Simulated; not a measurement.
Al₃Cu₂: geometry relaxation (part 2 of 2)

The same run, continued: Al₃Cu₂ (5 atoms in the cell); DFT r2SCAN, scalar-relativistic, plane waves, PAW, no spin polarisation; cutoff 500 eV, 12×12×8 k-mesh, Gaussian smearing of 0.1 eV. The structure was made by swapping elements on the sites of another compound; it need not be a known phase. It belongs to a series of runs on one base structure; here: Ni -> Cu on all its sites, cell and atoms relaxed.

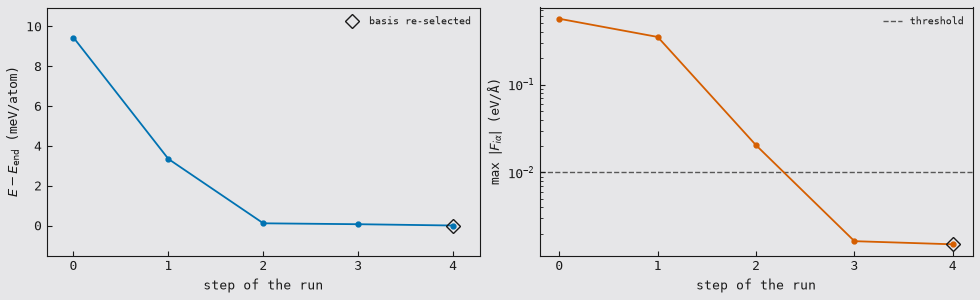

*Progress of the relaxation, step by step (the first geometry is step 0 here and step 1 in the log).*

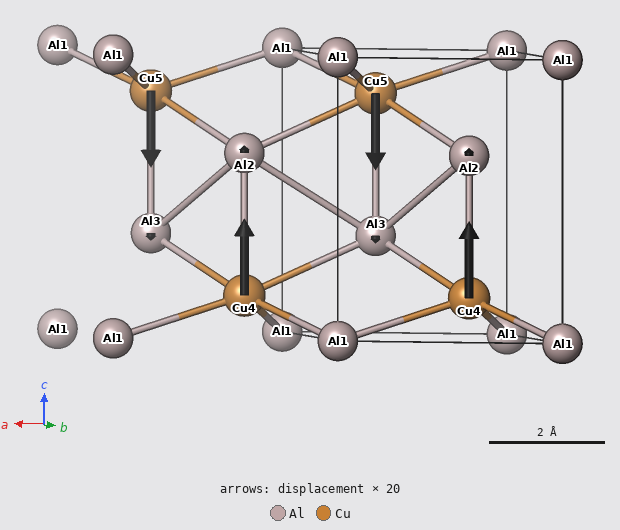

*The starting structure with the displacements (without the part carried along by the change of the cell) as black arrows, magnified 20 times (ball-and-stick view of the cell of the calculation, repeated 2 × 1 × 1, seen at an oblique angle).*

The largest moves relative to the cell, 0.067 Å, are those of Cu4 and Cu5. Largest moves by element: Cu 0.067 Å, Al 0.007 Å. The drawn cell changes as follows: a = b 4.076 → 4.102 Å (+0.6 %), c 4.946 → 4.989 Å (+0.9 %); the volume changes by +2.1 %. Among the contacts that change: Cu4–Cu5 2.762 → 2.855 Å, Al2–Cu4 2.462 → 2.544 Å, Al1–Cu4 2.462 → 2.499 Å, Al2–Al3 2.774 → 2.800 Å. The space group stays P-3m1 (No. 164). After 3 geometry steps the energy has fallen by 9.4 meV per atom. The largest force component goes from 0.56 to 0.0015 eV/Å. The pressure goes from 2.72 to 0.00 GPa. A last SCF at the same geometry on a re-selected plane-wave basis shifts the energy by −0.1 meV per atom. (Atoms are counted from 1 in the order of the input.)

```
basis re-selected at this cell: Δ(F+E_penalty+E_count) = -3.258e-4 eV, ΔP = +0.006 GPa vs the last step (what re-selecting the basis moved, of the pressure what is left beyond the Pulay correction that the steps carried, after the strain that the cell walked since its last selection, with what the two solves' SCF thresholds leave and, on support functions, any second-order correction that the steps lacked; it is no measure of the basis error at this ecutwfc). This SCF's stress stands 2.51e-2 GPa from its target on what of the cell is left free (relax.cell.stress_tol is 1.00e-1 GPa) and its largest allowed force component is 1.53e-3 eV/Å (relax.f_tol is 1.00e-2 eV/Å): within both
SCF converged after 7 iterations
Free energy (F): -14884.675633 eV
Harris-Foulkes:  -14884.675633 eV  (|F-HF|=2.00e-11)
Internal energy: -14884.669632 eV  (E = F + TS)
E sigma→0 (E₀):  -14884.672633 eV
Entropy (-TS):   -0.006000 eV (-1.200 meV/atom)
Fermi energy:    11.271043 eV
--- Per-component energies (eV) ---
  E_band       = -985.252097
  E_kinetic    = 670.940488
  E_local      = -11644.341245  (includes V_loc(G=0)·N_el)
  E_nonlocal   = 806.530879
  E_hartree    = 5240.216739
  E_xc         = -280.835484
  E_vxc        = -348.464239  (∫ρ·V_xc dr)
  E_paw        = -4765.111754  (= ΣΔE_a)
  E_vpaw       = -973.089142  (= ΣTr[D̂ρ^β])
  E_aug_tail   = 0.000287  (compensation charges beyond the density's cutoff)
  E_vtau       = 22.737690  (kinetic-family band-sum trace: ∫τ·v_τ [+ j·A + Jᵃ·Aᵃ] dr)
  E_ewald      = -4911.287003
  E_core_change = -0.782540  (= ΣΔE_core)
  E_smearing   = -0.006000  (= −TS)
  E_closure    = -0.000000  (closes the sum)
  Σ components = -14884.675633   (vs F -14884.675633, Δ=0.00e0)
--- Forces (eV/Å), atoms counted from 1 ---
  atom   1  Al    -0.00000000     0.00000000     0.00000000
  atom   2  Al     0.00000000     0.00000000    -0.00099115
  atom   3  Al    -0.00000000    -0.00000000     0.00099115
  atom   4  Cu     0.00000000     0.00000000     0.00152524
  atom   5  Cu    -0.00000000    -0.00000000    -0.00152524
  max |Σ_I F_I| component: 9.25e-18 eV/Å
--- Stress (GPa, compression-positive) ---
       -0.009493      -0.000000       0.000000
       -0.000000      -0.009493       0.000000
        0.000000       0.000000       0.025050
  P = ⅓ Tr σ = 0.0020 GPa (0.020 kbar)
--- Band table (eV; the first three rows and the last of 131) ---
  k-point 0: bands = ["-106.9640", "-106.9627", "-62.7733", "-62.7673", "-62.7636", "-62.7636", "-62.7568", "-62.7568", "-0.6015", "4.5499", "5.1165", "5.7328", "5.7328", "6.1004", "6.1004", "6.6306", "6.6306", "7.0037", "7.0037", "7.4891", "7.5035", "11.0097", "11.0097", "12.6409", "12.6409", "14.1088", "14.6160", "16.9500", "16.9500"]
  k-point 1: bands = ["-106.9640", "-106.9627", "-62.7733", "-62.7674", "-62.7636", "-62.7636", "-62.7568", "-62.7568", "-0.5078", "3.9236", "5.3716", "5.7188", "5.7188", "6.0917", "6.0917", "6.6529", "6.6529", "6.9984", "7.0044", "7.0044", "8.5481", "11.1163", "11.1163", "12.6932", "12.6932", "14.1349", "14.6654", "16.0026", "16.0026"]
  k-point 2: bands = ["-106.9640", "-106.9627", "-62.7733", "-62.7674", "-62.7636", "-62.7636", "-62.7568", "-62.7568", "-0.2335", "2.9495", "5.5582", "5.6876", "5.6876", "6.0688", "6.0688", "6.7127", "6.7127", "6.8201", "6.9990", "6.9990", "10.0481", "11.4293", "11.4293", "12.8308", "12.8308", "14.2043", "14.7996", "14.8826", "14.8826"]
  k-point 130: bands = ["-106.9633", "-106.9633", "-62.7719", "-62.7719", "-62.7646", "-62.7588", "-62.7588", "-62.7559", "4.1479", "4.2447", "4.2447", "4.6752", "4.6752", "5.5535", "6.3355", "6.3355", "6.3427", "6.7241", "6.9897", "6.9897", "7.2913", "7.3360", "7.3360", "8.7551", "16.2782", "16.6361", "16.6361", "17.5993", "17.5993"]
--- Relaxed structure (4 steps of the walk, 4 accepted, 1 SCFs on fresh bases) ---
  F+E_penalty+E_count = -14884.67563283 eV   max|allowed force component| = 1.525e-3 eV/Å   (the final SCF, on the basis selected at the relaxed cell)
  cell:  # Å, volume = 72.6986 Å³
    - [4.101935283918853, -2.904955907810144e-11, 2.2667962129573433e-18]
    - [-2.050967641934269, 3.5523801605679854, 2.26679621295734e-18]
    - [2.7504011524407104e-18, 4.763834537145391e-18, 4.989052271034834]
  atoms:
    - { symbol: Al, position: [-3.9433012287996295e-34, -6.774132917064005e-35, 2.6284488684127423e-34] }
    - { symbol: Al, position: [0.33333333333333326, 0.6666666666666665, 0.6497994331036185] }
    - { symbol: Al, position: [0.6666666666666666, 0.33333333333333326, 0.3502005668963815] }
    - { symbol: Cu, position: [0.33333333333333326, 0.6666666666666665, 0.1597150881840577] }
    - { symbol: Cu, position: [0.6666666666666666, 0.33333333333333326, 0.8402849118159421] }
```

Trajectory as extended XYZ (Å, eV, eV/Å), 5 frames, from step=1 to step=5
```
5
Lattice="4.0763 0.0000 0.0000 -2.0381 3.5301 0.0000 0.0000 0.0000 4.9459" Properties=species:S:1:pos:R:3:forces:R:3 step=1 energy=-14884.62842 pressure_GPa=2.72
Al    0.0000    0.0000    0.0000    0.0000   0.0000   0.0000
Al    0.0000    2.3534    3.2071    0.0000   0.0000  -0.2630
Al    2.0381    1.1767    1.7388    0.0000   0.0000   0.2630
Cu    0.0000    2.3534    0.7232    0.0000   0.0000   0.5603
Cu    2.0381    1.1767    4.2227    0.0000   0.0000  -0.5603
5
Lattice="4.0962 0.0000 0.0000 -2.0481 3.5474 0.0000 0.0000 0.0000 4.9617" Properties=species:S:1:pos:R:3:forces:R:3 step=2 energy=-14884.65892 pressure_GPa=1.00
Al    0.0000    0.0000    0.0000    0.0000   0.0000   0.0000
Al    0.0000    2.3649    3.2180    0.0000   0.0000  -0.1489
Al    2.0481    1.1825    1.7436    0.0000   0.0000   0.1489
Cu    0.0000    2.3649    0.7478    0.0000   0.0000   0.3481
Cu    2.0481    1.1825    4.2138    0.0000   0.0000  -0.3481
5
Lattice="4.1017 0.0000 0.0000 -2.0508 3.5522 0.0000 0.0000 0.0000 4.9833" Properties=species:S:1:pos:R:3:forces:R:3 step=3 energy=-14884.67508 pressure_GPa=0.13
Al    0.0000    0.0000    0.0000    0.0000   0.0000   0.0000
Al    0.0000    2.3681    3.2345    0.0000   0.0000   0.0204
Al    2.0508    1.1841    1.7488    0.0000   0.0000  -0.0204
Cu    0.0000    2.3681    0.7913    0.0000   0.0000   0.0197
Cu    2.0508    1.1841    4.1920    0.0000   0.0000  -0.0197
5
Lattice="4.1019 0.0000 0.0000 -2.0510 3.5524 0.0000 0.0000 0.0000 4.9891" Properties=species:S:1:pos:R:3:forces:R:3 step=4 energy=-14884.67531 pressure_GPa=-0.00
Al    0.0000    0.0000    0.0000    0.0000   0.0000   0.0000
Al    0.0000    2.3683    3.2419    0.0000   0.0000  -0.0010
Al    2.0510    1.1841    1.7472    0.0000   0.0000   0.0010
Cu    0.0000    2.3683    0.7968    0.0000   0.0000   0.0017
Cu    2.0510    1.1841    4.1922    0.0000   0.0000  -0.0017
5
Lattice="4.1019 0.0000 0.0000 -2.0510 3.5524 0.0000 0.0000 0.0000 4.9891" Properties=species:S:1:pos:R:3:forces:R:3 step=5 energy=-14884.67563 pressure_GPa=0.00
Al    0.0000    0.0000    0.0000    0.0000   0.0000   0.0000
Al    0.0000    2.3683    3.2419    0.0000   0.0000  -0.0010
Al    2.0510    1.1841    1.7472    0.0000   0.0000   0.0010
Cu    0.0000    2.3683    0.7968    0.0000   0.0000   0.0015
Cu    2.0510    1.1841    4.1922    0.0000   0.0000  -0.0015
```

This output came from the following input.

Input
```yaml
crystal:
  lattice:
    - [4.0762532917, 0.0, 0.0]
    - [-2.0381266458, 3.5301389029, 0.0]
    - [0.0, 0.0, 4.945893101]
  atoms:
    - { symbol: Al, position: [0.0, 0.0, 0.0] }
    - { symbol: Al, position: [0.3333333333, 0.6666666667, 0.6484376367] }
    - { symbol: Al, position: [0.6666666667, 0.3333333333, 0.3515623633] }
    - { symbol: Cu, position: [0.3333333333, 0.6666666667, 0.1462123368] }
    - { symbol: Cu, position: [0.6666666667, 0.3333333333, 0.8537876632] }
basis:
  ecutwfc: 500
kpoints:
  mp_grid: { grid: [12, 12, 8] }
hamiltonian:
  xc: r2scan
scf:
  occupations: { method: gaussian, width: 0.1 }
output:
  forces: true
  stress: true
  eigenvalues: true
relax:
  adjacent_minimum: "off"
  f_tol: 0.01
  max_steps: 60
  cell: { stress_tol: 0.1 }
```

Launched with:
```bash
dft run input.yaml --threads 1 --pin off --max-ram 2560MiB --backend cpu --events-out ev --progress --plain --runs-dir out
```

Results in brief

| quantity | value |
| --- | --- |
| outcome | converged |
| space group (tolerance 0.01 Å) | P-3m1 (164) |
| electrons treated | 47 |
| free energy | −14884.6756 eV |
| Fermi energy | 11.271 eV |
| gap on the k-point mesh | none (metallic) |
| pressure | 0.00 GPa |
| final volume | 72.70 Å³ |
| largest force (length of the vector) at the end | 0.002 eV/Å |
| final cell | a = 4.102 Å, b = 4.102 Å, c = 4.989 Å, α = 90.00°, β = 90.00°, γ = 120.00° |
| hardware | 1 thread of Intel Xeon @ 2.50GHz (Skylake/Cascade Lake), 192 GiB of memory available, shared host |
| wall time | 3.3 min |
| peak memory | 0.76 GiB |
